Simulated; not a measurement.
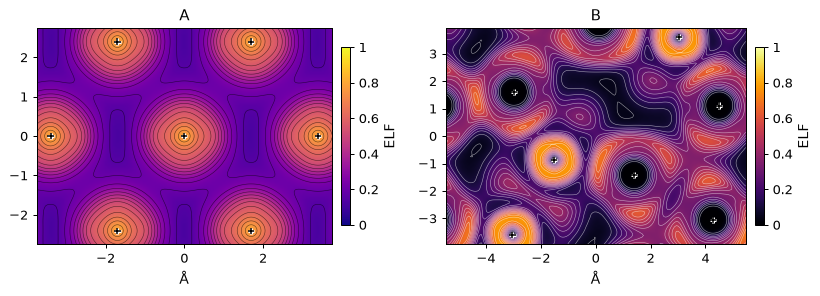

The electron localisation function of 2 systems, each on a plane through atoms (crosses mark nuclei in the plane).

The calculation used DFT PBEsol, scalar-relativistic, plane waves, PAW.

System 1: NbSb2, the (010) plane of the conventional cell. Space group C2/m.

```xyz
12
Lattice="10.2282 0.0000 0.0077 0.0000 3.6151 0.0000 -4.1655 0.0000 7.1912" Properties=species:S:1:pos:R:3 pbc="T T T"
Nb    2.2724    1.8076    2.2338
Nb    7.3865    0.0000    2.2377
Nb   -1.3237    0.0000    4.9612
Nb    3.7904    1.8076    4.9651
Sb    1.3715    0.0000    0.2559
Sb    6.4856    1.8076    0.2597
Sb   -0.4228    1.8076    6.9392
Sb    4.6913    0.0000    6.9431
Sb   -0.6402    1.8076    2.7838
Sb    4.4739    0.0000    2.7877
Sb    1.5888    0.0000    4.4113
Sb    6.7030    1.8076    4.4151
```

System 2: Au, the (011̄) plane of the conventional cell. Space group Im-3m; a structure from a database of computed crystals, not necessarily the ambient phase; changed on purpose from its base cell (strain +0.025 along x and y, +0.025 along z, atoms carried along); computed pressure about −16 GPa in this cell; computed without spin polarisation.

Q: Match each panel to its system.

A: Panel A is system 2, Au: the plane holds Au. Au–Au (2.94 Å): the ELF is about 0.20 at the midpoint: no localised pair shows between them. Panel B is system 1, NbSb2: the plane holds Nb and Sb. Nb–Sb (2.89 Å): the ELF peaks at about 0.65 between the atoms.

Wall-clock times: PBEsol single point, 2.4 s on one thread; PBEsol cell relaxation (6 atoms), 2 min on 2 threads. They ran on Intel Xeon 6975P-C (Granite Rapids). Launch command of the longer: `dft run input.yaml --threads 2 --pin off --max-ram 5120MiB --backend cpu --events-out ev --progress --plain --runs-dir out`. The times give a sense of scale, and aren't a controlled comparison. The hosts were shared with other jobs. The program was a development build.
